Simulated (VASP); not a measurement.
**Geometry relaxation, with input and output: Ni**

- system: Ni (Fm-3m, 1 atom in the cell)
- method: Kohn-Sham DFT of a periodic cell, PBE with MBD, VASP PAW PBE potentials, recommended (VASP 6.6.1)

The structure derives from a Materials Project entry. The run did not end well.

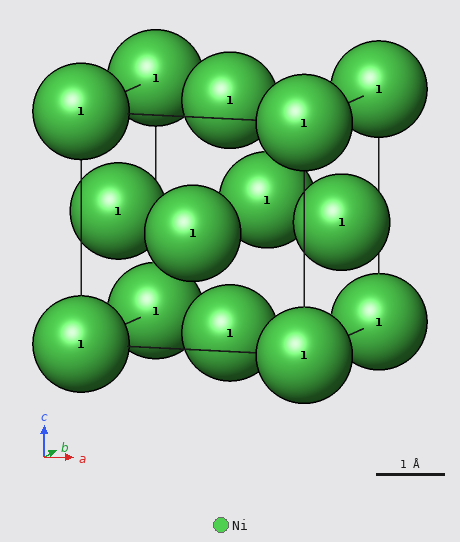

Figure 1. The input geometry (spheres-only view of the cell 4 times as large as that of the calculation, set on its symmetry axes, seen slightly off an axis; atoms are numbered from 1 in the order of the input).

## Outcome

| quantity | value |
| --- | --- |
| outcome | ended with an error |
| space group (tolerance 0.01 Å) | Fm-3m (225) |
| hardware | 1 thread of Intel Xeon (Sapphire Rapids), 64 GiB of memory available, shared host |
| wall time | 15 s |

The run ended with an error. Further notes kept with the run: Error(vdw_tsscs_range_separated_k): d_lr(pp)<=0 ---->  I REFUSE TO CONTINUE WITH THIS SICK JOB ... BYE!!! <----.

## INCAR
```
SYSTEM = Ni
  PREC = Accurate
  ENCUT = 600
  EDIFF = 1E-6
  ISMEAR = -1
  SIGMA = 0.05
  LREAL = .False.
  LASPH = .True.
  NELM = 150
  ALGO = Normal
  ISIF = 3
  LWAVE = .False.
  LCHARG = .False.
  ISPIN = 2
  MAGMOM = 1
  LORBIT = 11
  LMAXMIX = 4
  GGA = PE
  IVDW = 202
  IBRION = 2
  NSW = 60
  EDIFFG = -0.02
```

## KPOINTS
```
regular mesh
0
Gamma
  13 13 13
  0 0 0
```

## POSCAR
```
Ni
1.0
    0.0000000000      1.7375729330      1.7375729330
    1.7375729330      0.0000000000      1.7375729330
    1.7375729330      1.7375729330      0.0000000000
Ni
1
Direct
    0.0000000000      0.0000000000      0.0000000000
```

Launch command:
```bash
cat potpaw_PBE.64/Ni/POTCAR > POTCAR
mpirun -np 1 vasp_std > vasp.out
```

## OSZICAR
```
N       E                     dE             d eps       ncg     rms          rms(c)
DAV:   1     0.286391433041E+02    0.28639E+02   -0.52338E+03  3418   0.144E+03
DAV:   2    -0.568644503063E+01   -0.34326E+02   -0.32406E+02  3428   0.179E+02
DAV:   3    -0.647894903934E+01   -0.79250E+00   -0.78933E+00  3804   0.335E+01
DAV:   4    -0.648587667489E+01   -0.69276E-02   -0.69262E-02  3660   0.282E+00
DAV:   5    -0.648604430960E+01   -0.16763E-03   -0.16763E-03  3674   0.417E-01    0.103E+01
DAV:   6    -0.578050863767E+01    0.70554E+00   -0.14755E+01  3678   0.596E+01    0.570E+00
DAV:   7    -0.549032887516E+01    0.29018E+00   -0.24117E+00  3700   0.226E+01    0.204E+00
DAV:   8    -0.547321229174E+01    0.17117E-01   -0.21936E-02  4722   0.166E+00    0.983E-01
DAV:   9    -0.547084597392E+01    0.23663E-02   -0.17603E-03  4884   0.381E-01    0.252E-01
DAV:  10    -0.547038795157E+01    0.45802E-03   -0.32423E-04  4678   0.132E-01    0.329E-02
DAV:  11    -0.547037291297E+01    0.15039E-04   -0.26521E-05  4176   0.452E-02    0.333E-02
DAV:  12    -0.547037382121E+01   -0.90824E-06   -0.15215E-06  2170   0.113E-02
```

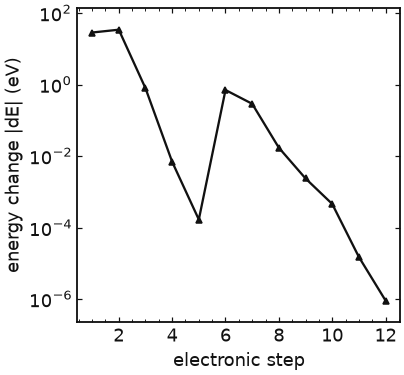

Figure 2. Convergence of the self-consistent field: energy change |dE| against the electronic step. It takes 12 electronic steps. The density is held fixed in the first few steps, and dE rises again when its update begins.

## Parts of OUTCAR
```
SYSTEM = Ni
   PREC = Accurate
   ENCUT = 600
   EDIFF = 1E-6
   ISMEAR = -1
   LREAL = .False.
   LASPH = .True.
   NELM = 150
   ISIF = 3
   ISPIN = 2
   LORBIT = 11
   GGA = PE
   IVDW = 202
   IBRION = 2
   NSW = 60
   EDIFFG = -0.02
  IVDW = 202
  VDW_C6AU =    373.000 au
  VDW_ALPHA =   48.000 au
  VDW_R0AU =    3.817 au
  VDW_RADIUS =    50.000 A
  VDW_SR =     0.830
  VDW_D =     6.000

 ion  position               nearest neighbor table
   1  0.000  0.000  0.000-

  LATTYP: Found a face centered cubic cell.
 ALAT       =     3.4751458660

  Lattice vectors:

 A1 = (   0.0000000000,   1.7375729330,   1.7375729330)
 A2 = (   1.7375729330,   0.0000000000,   1.7375729330)
 A3 = (   1.7375729330,   1.7375729330,   0.0000000000)

Analysis of symmetry for initial positions (statically):
=====================================================================
 Subroutine PRICEL returns:
 Original cell was already a primitive cell.

 Routine SETGRP: Setting up the symmetry group for a
 face centered cubic supercell.

 Subroutine GETGRP returns: Found 48 space group operations
 (whereof 48 operations were pure point group operations)
 out of a pool of 48 trial point group operations.

The static configuration has the point symmetry O_h .

Analysis of symmetry for dynamics (positions and initial velocities):
=====================================================================
 Subroutine PRICEL returns:
 Original cell was already a primitive cell.

 Routine SETGRP: Setting up the symmetry group for a
 face centered cubic supercell.

 Subroutine GETGRP returns: Found 48 space group operations
 (whereof 48 operations were pure point group operations)
 out of a pool of 48 trial point group operations.

The dynamic configuration has the point symmetry O_h .

Analysis of structural, dynamic, and magnetic symmetry:
=====================================================================
 Subroutine PRICEL returns:
 Original cell was already a primitive cell.

 Routine SETGRP: Setting up the symmetry group for a
 face centered cubic supercell.

 Subroutine GETGRP returns: Found 48 space group operations
 (whereof 48 operations were pure point group operations)
 out of a pool of 48 trial point group operations.

The overall configuration has the point symmetry O_h .

 Subroutine INISYM returns: Found 48 space group operations
 (whereof 48 operations are pure point group operations),
 and found     1 'primitive' translations

----------------------------------------------------------------------------------------

                                     Primitive cell

  volume of cell :      10.4920

  direct lattice vectors                    reciprocal lattice vectors
     0.000000000  1.737572933  1.737572933    -0.287757705  0.287757705  0.287757705
     1.737572933  0.000000000  1.737572933     0.287757705 -0.287757705  0.287757705
     1.737572933  1.737572933  0.000000000     0.287757705  0.287757705 -0.287757705

  length of vectors
     2.457299207  2.457299207  2.457299207     0.498410966  0.498410966  0.498410966

  position of ions in fractional coordinates (direct lattice)
     0.000000000  0.000000000  0.000000000

  ion indices of the primitive-cell ions
   primitive index   ion index
                 1           1

----------------------------------------------------------------------------------------

 KPOINTS: regular mesh

Automatic generation of k-mesh.
 Grid dimensions read from file:
 generate k-points for:   13   13   13

 Generating k-lattice:

  Cartesian coordinates                     Fractional coordinates (reciprocal lattice)
    -0.022135208  0.022135208  0.022135208     0.076923077  0.000000000  0.000000000
     0.022135208 -0.022135208  0.022135208     0.000000000  0.076923077  0.000000000
     0.022135208  0.022135208 -0.022135208     0.000000000  0.000000000  0.076923077

  Length of vectors
     0.038339305  0.038339305  0.038339305

  Shift w.r.t. Gamma in fractional coordinates (k-lattice)
     0.000000000  0.000000000  0.000000000

 Subroutine IBZKPT returns following result:
 ===========================================

 Found     84 irreducible k-points:

 Following reciprocal coordinates:
            Coordinates               Weight
  0.000000  0.000000  0.000000      1.000000
  0.076923  0.000000  0.000000      8.000000
  0.153846  0.000000  0.000000      8.000000
  0.230769  0.000000  0.000000      8.000000
  0.307692  0.000000  0.000000      8.000000
  0.384615  0.000000  0.000000      8.000000
  0.461538  0.000000  0.000000      8.000000
  0.076923  0.076923  0.000000      6.000000
  0.153846  0.076923  0.000000     24.000000
  0.230769  0.076923  0.000000     24.000000
  0.307692  0.076923  0.000000     24.000000
  0.384615  0.076923  0.000000     24.000000
  0.461538  0.076923  0.000000     24.000000
 -0.461538  0.076923  0.000000     24.000000
 -0.384615  0.076923  0.000000     24.000000
 -0.307692  0.076923  0.000000     24.000000
 -0.230769  0.076923  0.000000     24.000000
 -0.153846  0.076923  0.000000     24.000000
 -0.076923  0.076923  0.000000     12.000000
  0.153846  0.153846  0.000000      6.000000
  0.230769  0.153846  0.000000     24.000000
  0.307692  0.153846  0.000000     24.000000
  0.384615  0.153846  0.000000     24.000000
  0.461538  0.153846  0.000000     24.000000
 [... further k-points ...]
   k-points           NKPTS =     84   k-points in BZ     NKDIM =     84   number of bands    NBANDS=     10
   number of dos      NEDOS =    301   number of ions     NIONS =      1
   total plane-waves  NPLWV =   8000
   dimension x,y,z NGX =    20 NGY =   20 NGZ =   20
   dimension x,y,z NGXF=    40 NGYF=   40 NGZF=   40
   ions per type =               1
   NGX,Y,Z   is equivalent  to a cutoff of  13.53, 13.53, 13.53 a.u.
   NGXF,Y,Z  is equivalent  to a cutoff of  27.06, 27.06, 27.06 a.u.
 SYSTEM =  Ni
   PREC   = accura    normal or accurate (medium, high low for compatibility)
   ISTART =      0    job   : 0-new  1-cont  2-samecut
   ICHARG =      2    charge: 1-file 2-atom 10-const
   ISPIN  =      2    spin polarized calculation?
   LNONCOLLINEAR =      F non collinear calculations
   LSORBIT =      F    spin-orbit coupling
   LASPH  =      T    aspherical Exc in radial PAW
   ENCUT  =  600.0 eV  44.10 Ry    6.64 a.u.   4.91  4.91  4.91*2*pi/ulx,y,z
   NELM   =    150;   NELMIN=  2; NELMDL= -5     # of ELM steps
   EDIFF  = 0.1E-05   stopping-criterion for ELM
   LREAL  =      F    real-space projection
   EDIFFG = -.2E-01   stopping-criterion for IOM
   NSW    =     60    number of steps for IOM
   IBRION =      2    ionic relax: 0-MD 1-quasi-New 2-CG
   NFREE  =      1    steps in history (QN), initial steepest desc. (CG)
   ISIF   =      3    stress and relaxation
   ISYM   =      2    0-nonsym 1-usesym 2-fastsym
   POTIM  = 0.5000    time-step for ionic-motion
   TEBEG  =    0.0;   TEEND  =   0.0 temperature during run
   PSTRESS=    0.0 pullay stress
   NELECT =      10.0000    total number of electrons
   NUPDOWN=      -1.0000    fix difference up-down
   EMIN   =  10.00;   EMAX   =-10.00  energy-range for DOS
   EFERMI =   0.00;   METHOD = LEGACY
   ISMEAR =    -1;   SIGMA  =   0.05  broadening in eV -4-tet -1-fermi 0-gaus
   EFERMI_NEDOS =   21; number of points for ismear=-14 and -15
   IALGO  =     38    algorithm
   IMIX   =      4    mixing-type and parameters
     AMIX     =   0.40;   BMIX     =  1.00
     AMIX_MAG =   1.60;   BMIX_MAG =  1.00
  volume/ion in A,a.u.               =      10.49        70.80
  Fermi-wavevector in a.u.,A,eV,Ry     =   1.611097  3.044533 35.315755  2.595635
  Thomas-Fermi vector in A             =   2.706542
   LORBIT       =     11    0 simple, 1 ext, 2 COOP (PROOUT), +10 PAW based schemes
   GGA     = PE    functional components
   LHFCALC =     F    Hartree Fock is set to
   AEXX    =    0.0000 exact exchange contribution
   IVDW    =   202    specifies the selected vdW correction
   LEPSILON=     F    determine dielectric tensor
   LRPA    =     F    only Hartree local field effects (RPA)
 conjugate gradient relaxation of ions
 spin polarized calculation
  energy-cutoff  :      600.00
  volume of cell :       10.49
 maximum number of plane-waves:       365
   NGX =  9   NGY =  9   NGZ =  9

 number of electron      10.0000000 magnetization       1.0000000

 number of electron       9.9999999 magnetization       0.6225094

 Free energy of the ion-electron system (eV)
  ---------------------------------------------------
  ext. energy  EPLUGINS =         0.00000000
  ---------------------------------------------------
  free energy    TOTEN  =        -5.47037382 eV

  energy without entropy =       -5.45766275  energy(sigma->0) =       -5.46401828

 E-fermi :   9.9021     XC(G=0): -13.4710     alpha+bet :-17.0714

 val. band max:        9.9010868156   @ k =   0.3846   0.3846   0.0000
 cond. band min:       9.9206909437   @ k =  -0.3846   0.3077   0.0000
 fundamental gap:      0.0196041282
 Fermi energy:         9.9021332746

 spin component 1

 k-point     1 :       0.0000    0.0000    0.0000
  band No.  band energies     occupation
      1       0.6314      1.00000
      2       7.3748      1.00000
      3       7.3748      1.00000
      4       7.3748      1.00000
      5       8.6120      1.00000
      6       8.6120      1.00000
      7      33.9269      0.00000
      8      38.0766      0.00000
      9      38.0766      0.00000
     10      38.0766      0.00000

 k-point     2 :       0.0769    0.0000    0.0000
  band No.  band energies     occupation
      1       0.8687      1.00000
      2       7.3125      1.00000
      3       7.4281      1.00000
      4       7.4281      1.00000
      5       8.5897      1.00000
      6       8.5897      1.00000
      7      33.1033      0.00000
      8      35.8040      0.00000
      9      37.5834      0.00000
     10      37.5834      0.00000

 k-point     3 :       0.1538    0.0000    0.0000
  band No.  band energies     occupation
      1       1.5589      1.00000
      2       7.1616      1.00000
      3       7.5477      1.00000
      4       7.5477      1.00000
      5       8.5615      1.00000
      6       8.5615      1.00000
      7      29.6761      0.00000
      8      34.8377      0.00000
      9      36.7718      0.00000
     10      36.7718      0.00000

 k-point     4 :       0.2308    0.0000    0.0000
  band No.  band energies     occupation
      1       2.6158      1.00000
      2       7.0370      1.00000
      3       7.6162      1.00000
      4       7.6162      1.00000
      5       8.6366      1.00000
      6       8.6366      1.00000
      7      25.6749      0.00000
      8      34.2438      0.00000
      9      36.0946      0.00000
     10      36.0946      0.00000

 k-point     5 :       0.3077    0.0000    0.0000
  band No.  band energies     occupation
      1       3.7932      1.00000
      2       7.1921      1.00000
      3       7.5639      1.00000
      4       7.5639      1.00000
      5       8.8618      1.00000
      6       8.8618      1.00000
      7      21.8895      0.00000
      8      33.4972      0.00000
      9      35.6219      0.00000
     10      35.6219      0.00000

 [... the levels of 18 k-points are left out ...]

 k-point    24 :       0.4615    0.1538    0.0000
  band No.  band energies     occupation
      1       5.2253      1.00000
      2       6.9543      1.00000
      3       7.3984      1.00000
      4       7.8020      1.00000
      5       9.3344      0.99999
      6      10.7734      0.00000
      7      18.0549      0.00000
      8      29.0979      0.00000
      9      30.8743      0.00000
     10      33.0367      0.00000

 [... further k-points ...]

 spin component 2

 k-point     1 :       0.0000    0.0000    0.0000
  band No.  band energies     occupation
      1       0.6044      1.00000
      2       8.1205      1.00000
      3       8.1205      1.00000
      4       8.1205      1.00000
      5       9.1929      1.00000
      6       9.1929      1.00000
      7      33.7806      0.00000
      8      38.0582      0.00000
      9      38.0582      0.00000
     10      38.0582      0.00000

 k-point     2 :       0.0769    0.0000    0.0000
  band No.  band energies     occupation
      1       0.8421      1.00000
      2       8.0500      1.00000
      3       8.1756      1.00000
      4       8.1756      1.00000
      5       9.1695      1.00000
      6       9.1695      1.00000
      7      33.0407      0.00000
      8      35.7679      0.00000
      9      37.6028      0.00000
     10      37.6028      0.00000

 k-point     3 :       0.1538    0.0000    0.0000
  band No.  band energies     occupation
      1       1.5352      1.00000
      2       7.8737      1.00000
      3       8.2896      1.00000
      4       8.2896      1.00000
      5       9.1495      1.00000
      6       9.1495      1.00000
      7      29.7484      0.00000
      8      34.7291      0.00000
      9      36.8338      0.00000
     10      36.8338      0.00000

 k-point     4 :       0.2308    0.0000    0.0000
  band No.  band energies     occupation
      1       2.6091      1.00000
      2       7.6967      1.00000
      3       8.3178      1.00000
      4       8.3178      1.00000
      5       9.2704      1.00000
      6       9.2704      1.00000
      7      25.8089      0.00000
      8      34.1304      0.00000
      9      36.1830      0.00000
     10      36.1830      0.00000

 k-point     5 :       0.3077    0.0000    0.0000
  band No.  band energies     occupation
      1       3.8655      1.00000
      2       7.7220      1.00000
      3       8.2164      1.00000
      4       8.2165      1.00000
      5       9.5531      0.99907
      6       9.5531      0.99907
      7      22.0847      0.00000
      8      33.3772      0.00000
      9      35.7224      0.00000
     10      35.7224      0.00000

 [... the levels of 18 k-points are left out ...]

 k-point    24 :       0.4615    0.1538    0.0000
  band No.  band energies     occupation
      1       5.5886      1.00000
      2       7.3738      1.00000
      3       7.9933      1.00000
      4       8.4329      1.00000
      5      10.0800      0.02770
      6      11.2367      0.00000
      7      18.3256      0.00000
      8      29.1314      0.00000
      9      30.9546      0.00000
     10      33.0938      0.00000

 [... further k-points ...]

------------------------ aborting loop because EDIFF is reached ----------------------------------------

 total charge

# of ion       s       p       d       tot
------------------------------------------
    1        0.513   0.531   8.333   9.377

 magnetization (x)

# of ion       s       p       d       tot
------------------------------------------
    1       -0.006  -0.024   0.660   0.631

  Hirshfeld charges:
            ion         q(e)
   ------------------------------
      1     Ni       0.00000000
 -----------------------------------------------------------------------------
|                                                                             |
|     EEEEEEE  RRRRRR   RRRRRR   OOOOOOO  RRRRRR      ###     ###     ###     |
|     E        R     R  R     R  O     O  R     R     ###     ###     ###     |
|     E        R     R  R     R  O     O  R     R     ###     ###     ###     |
|     EEEEE    RRRRRR   RRRRRR   O     O  RRRRRR       #       #       #      |
|     E        R   R    R   R    O     O  R   R                               |
|     E        R    R   R    R   O     O  R    R      ###     ###     ###     |
|     EEEEEEE  R     R  R     R  OOOOOOO  R     R     ###     ###     ###     |
|                                                                             |
|     Error(vdw_tsscs_range_separated_k): d_lr(pp)<=0                         |
|                                                                             |
|       ---->  I REFUSE TO CONTINUE WITH THIS SICK JOB ... BYE!!! <----       |
|                                                                             |
 -----------------------------------------------------------------------------
```
